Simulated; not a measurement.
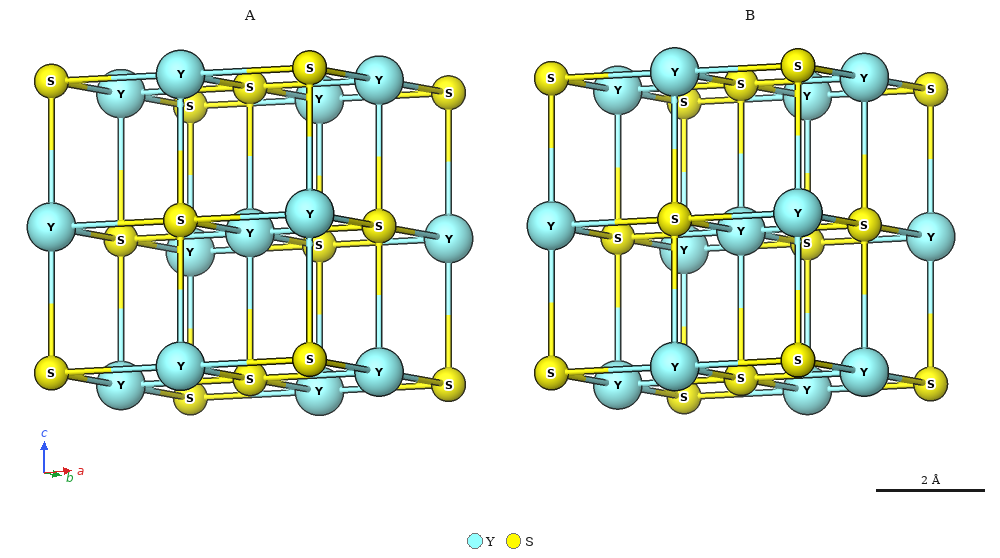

Two geometries of a crystal of YS (set up in Fm-3m): one is the relaxed structure, the other was perturbed away from it. The picture is a ball-and-stick view of the conventional cell (2 times the calculation's cell), seen from a free direction. Lengths and directions refer to the drawn axes.

Theory: DFT PBEsol, scalar-relativistic, plane waves, PAW. Set-up: plane-wave cutoff 420 eV; k-point mesh 14 × 14 × 10; occupations gaussian; smearing width 0.1 eV; no spin polarisation.

### Which one is perturbed?

Structure B is the perturbed one. Biaxial strain in the a–b plane, −4.5 %, is applied. The c axis and the atoms are relaxed. Cell: a = b 5.460 → 5.215 Å (−4.5 %), c 5.460 → 5.511 Å (+0.9 %). Volume −7.9 %. The atoms keep their places relative to the cell (all moves are under 0.005 Å). Some distances before and after: S–Y 2.730 → 2.607 to 2.756 Å. The space group (tolerance 0.01 Å) goes from Fm-3m (No. 225) to I4/mmm (No. 139). Energy change: +84.9 meV per atom. The pressure goes from −0.1 to 11.2 GPa. The principal stresses (compression positive) are 0.0 GPa along c and 16.8 GPa across it.

Wall time of the runs with 4 atoms in the input, where recorded: PBEsol single point, 19 s; PBEsol cell relaxation, 2 min. They ran on one thread of Arm Neoverse V1. Each time covers all that its run computed. The hosts were shared, so the times are rough. The program was a development build.
